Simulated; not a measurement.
System: MoS₂, space group P6_3/mmc (No. 194).

Input of the run:
```
crystal:
  lattice:
    - [3.169, 0.0, 0.0]
    - [-1.5845, 2.7444345046, 0.0]
    - [0.0, 0.0, 12.324]
  atoms:
    - { symbol: Mo, position: [0.6666666667, 0.3333333333, 0.75] }
    - { symbol: Mo, position: [0.3333333333, 0.6666666667, 0.25] }
    - { symbol: S, position: [0.6666666667, 0.3333333333, 0.377] }
    - { symbol: S, position: [0.3333333333, 0.6666666667, 0.877] }
    - { symbol: S, position: [0.6666666667, 0.3333333333, 0.123] }
    - { symbol: S, position: [0.3333333333, 0.6666666667, 0.623] }
hamiltonian:
  xc: pbe
  pseudopotentials: { kind: paw }
kpoints:
  mp_grid: { grid: [8, 8, 2] }
scf:
  occupations: { method: fixed }
output:
  eigenvalues: true
dielectric:
  method: response
```

Run as:
```bash
dft run input.yaml --threads 2 --pin off --max-ram 5632MiB --backend cpu --events-out ev --progress --plain --runs-dir out
```

Method: Born effective charges by linear response at the zone centre, in units of the proton charge, Cartesian axes of the given cell; plane-wave DFT, no spin polarisation. Level: PBE.

```tsv
setting	value
k mesh	8×8×2
occupations	fixed
potentials	built-in PAW
wave cutoff	420 eV
density cutoff	1680 eV
program settings	xc grid level 2, xc grid task field_response
```

Describe the result: the mean Born effective charge of each atom. The cases: Mo 1; Mo 2; S 1; S 2; S 3; S 4.

Mo 1 and Mo 2 share the largest size, 0.88 e, and the charges add up to 0.00 e. Mo 1 and Mo 2 are equally anisotropic; for Mo 1: its diagonal components run from −1.00 to −0.64 e.

```
atom  mean Born effective charge (e)  Born charge xx (e)  Born charge zz (e)
Mo 1                          -0.882              -1.002              -0.642
Mo 2                          -0.882              -1.002              -0.642
 S 1                           0.441               0.501               0.321
 S 2                           0.441               0.501               0.321
 S 3                           0.441               0.501               0.321
 S 4                           0.441               0.501               0.321
```

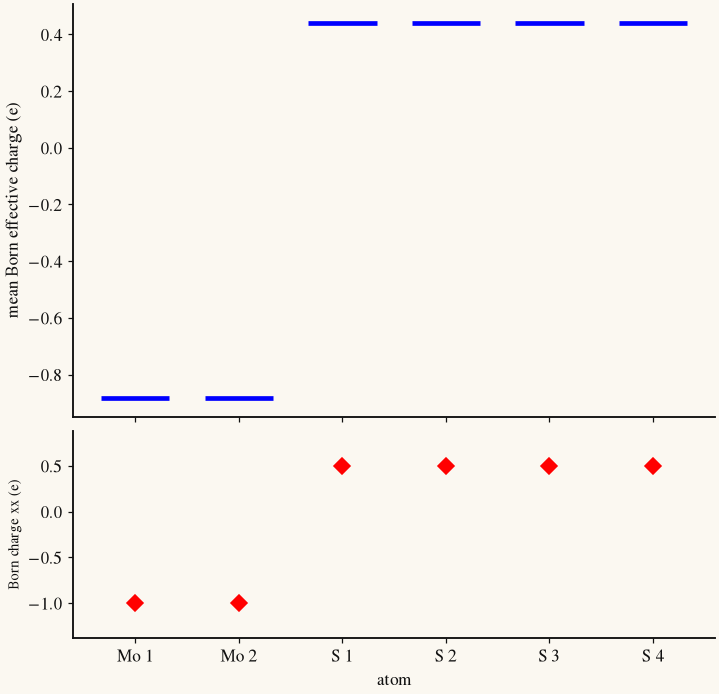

Time and hardware: the run behind this (6 atoms in its input) took 92 s on 2 threads of Arm Neoverse V1, with a peak memory of 0.93 GiB. The host was shared with other jobs. The program was a development build.
